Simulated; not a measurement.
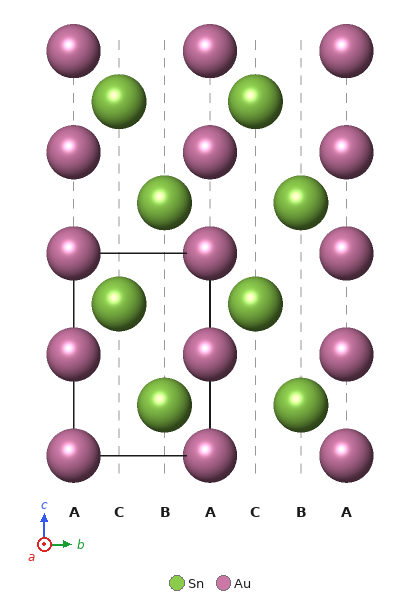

Projection along an edge of the hexagonal mesh, stacking direction c upwards. The dashed lines mark the three columns A (0, 0), B (1/3, 2/3) and C (2/3, 1/3). The sequence starts with the first layer at or above the cell's origin.

System SnAu; source of the atomic positions: the geometry relaxed at fixed volume with DFT r2SCAN, scalar-relativistic, plane waves, PAW.

Read off the stacking sequence over one period.

Au(A) – Sn(B) – Au(A) – Sn(C) (four layers in 5.65 Å).

Heights of the layers:

```tsv
layer	atoms (column)	height (Å)	to next (Å)
1	Au(A)	0.00	1.41
2	Sn(B)	1.41	1.41
3	Au(A)	2.83	1.41
4	Sn(C)	4.24	1.41
```

A run of the r2SCAN fixed-volume relaxation behind this (4 atoms in its input) took 2.6 min (wall time) on one thread of Arm Neoverse V1, with a peak memory of 0.82 GiB. The host was shared, and the program was a development build.
